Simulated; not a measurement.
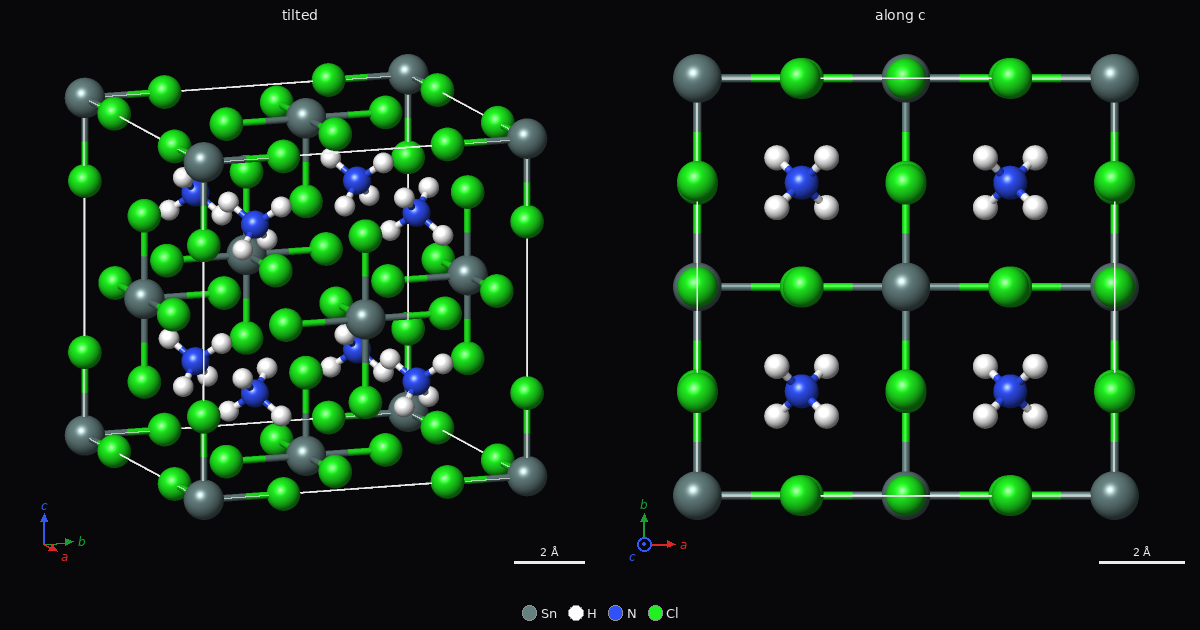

View slightly off an axis and along the c axis, drawn as a ball-and-stick model. The wireframe shows the conventional unit cell.

SnH₈N₂Cl₆, space group Fm-3m (No. 225), a = 9.921 Å, b = 9.921 Å, c = 9.921 Å, α = 90.00°, β = 90.00°, γ = 90.00°. Provenance: a structure listed in the Materials Project. Earlier steps of the study may have refined or changed the cell and positions. A calculation with the program used it as input.

This one geometry was computed with an electronic-structure code (DFT, plane waves, PAW) at five levels of theory: PBE with spin-orbit coupling, HSE06, r2SCAN, PBE and PBE0.

Q: Which level gives the highest pressure at this volume, and what does that say about its equilibrium volume?

A: Highest: PBE with spin-orbit coupling (2.8 GPa) and PBE (2.8 GPa), which points to the largest equilibrium volume. Lowest, with the smallest volume: HSE06 (0.9 GPa), r2SCAN (0.7 GPa) and PBE0 (0.8 GPa). Levels within 0.5 GPa of each other can't be told apart.

Q: How does the band gap change with the level of theory?

A: PBE with spin-orbit coupling: a gap of 2.32 eV, direct; PBE: a gap of 2.34 eV, direct; r2SCAN: a gap of 2.81 eV, direct; HSE06: a gap of 3.64 eV, direct; PBE0: a gap of 4.37 eV, direct.

Q: Collect the results in a table.

A:
| level | cutoff (eV) | k-mesh of the run's cell | gap (eV) | pressure (GPa) |
| --- | --- | --- | --- | --- |
| PBE with spin-orbit coupling | 420 | 4×4×4 | 2.32 | 2.8 |
| HSE06 | 420 | 4×4×4 | 3.64 | 0.9 |
| r2SCAN | 500 | 4×4×4 | 2.81 | 0.7 |
| PBE | 420 | 4×4×4 | 2.34 | 2.8 |
| PBE0 | 420 | 4×4×4 | 4.37 | 0.8 |

Gaps are taken on the k-mesh, the band path or extra points of each run.

Timing: 5 timed runs behind this (inputs of 17 atoms) took 2 to 66 s of wall time each (median 4.7 s), on one NVIDIA H100 GPU, with 4 threads of AMD EPYC 7R13 (Zen 3). Among them: PBE band structure, 2 s; r2SCAN single point, 2.4 s; HSE06 single point, 38 s; PBE0 single point, 66 s. This isn't a like-for-like benchmark. The hosts were shared, so the times are rough. The program was a development build.
